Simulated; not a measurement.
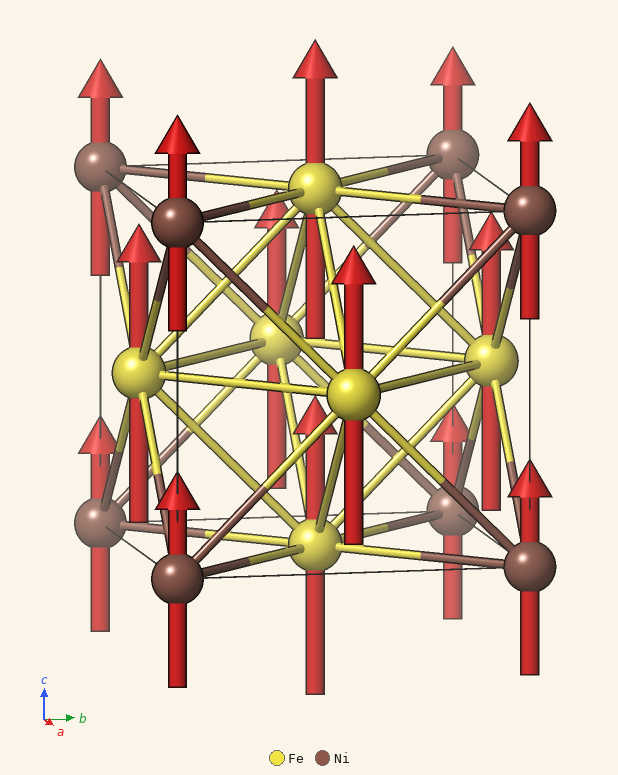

An orthographic ball-and-stick view of the structure, slightly off an axis. One simulation cell is framed, with atoms on its boundary repeated. Arrows are the site magnetic moments above 0.25 μB; longer means larger, and red and blue are up and down (without spin-orbit coupling the axis itself is arbitrary).

This is the state reached for Fe3Ni. The calculation used DFT PBE, scalar-relativistic, plane waves, PAW, with plane-wave cutoff 420 eV, k-grid 12×12×12, Gaussian smearing of 0.1 eV, collinear spins.

### Characterise the magnetic order.

Ferromagnetic (within this cell). Site moments: 3 Fe +2.1 μB and 1 Ni +0.7 μB. The net spin moment of the whole cell is 6.7 μB.

The structure comes from a structure listed in the Materials Project. The cell was then strained or its atoms displaced on purpose. A calculation with the program used it as input.

At this level of theory the cell isn't at rest (compressed, at 6 GPa), so its distances can differ from those at equilibrium, the more so the softer the solid, and its magnetic state may change on relaxation.

Run time: the PBE single point behind this (4 atoms in its input) needed 12 s on one thread of AMD EPYC 9R45 (Zen 5). The command was `dft run input.yaml --threads 1 --pin off --max-ram 2560MiB --backend cpu --events-out ev --progress --plain --runs-dir out`. The host was shared, and the program was a development build.
